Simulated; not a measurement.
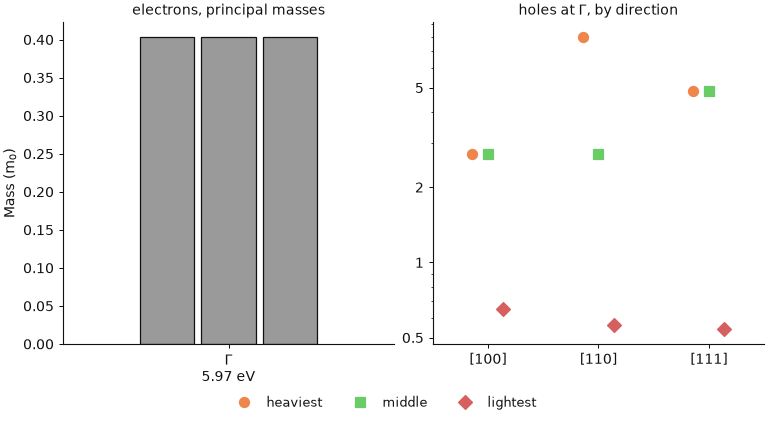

Effective masses at the band extrema of rocksalt NaCl, space group Fm-3m, 2 atoms in the primitive cell, in a cell relaxed beforehand (cubic a = 5.608 Å), in units of the free-electron mass, from finite differences of the levels. Left, the three principal masses of each conduction valley, with its energy above the valence top; right, the masses of the bands that meet at the valence top.

r2SCAN, built-in PAW set, no spin polarisation, no spin-orbit coupling, 8×8×8 k mesh, 500 eV cutoff.

**What are the masses of the lowest valley?**

It lies at Γ, 5.97 eV above the valence top, and is isotropic with m* = 0.403.

**How do the hole masses depend on direction?**

Along [100] 2.72, 2.72 and 0.654; along [110] 8, 2.72 and 0.564; along [111] 4.86, 4.86 and 0.54.

The PAW data sets were made with another functional. LDA, GGA and most meta-GGA functionals understate gaps. Without spin-orbit coupling the bands that meet at the top aren't the heavy and light holes of experiment. An understated gap makes light masses too light.

The run behind this (2 atoms in its input) took 2 s of wall time on one thread of AMD EPYC 9R45 (Zen 5), with a peak memory of 0.39 GiB. Launch command: `dft run input.yaml --threads 1 --pin off --max-ram 3072MiB --backend cpu --events-out ev --progress --plain --runs-dir out`. The host was shared, so the time is rough. The program was a development build.
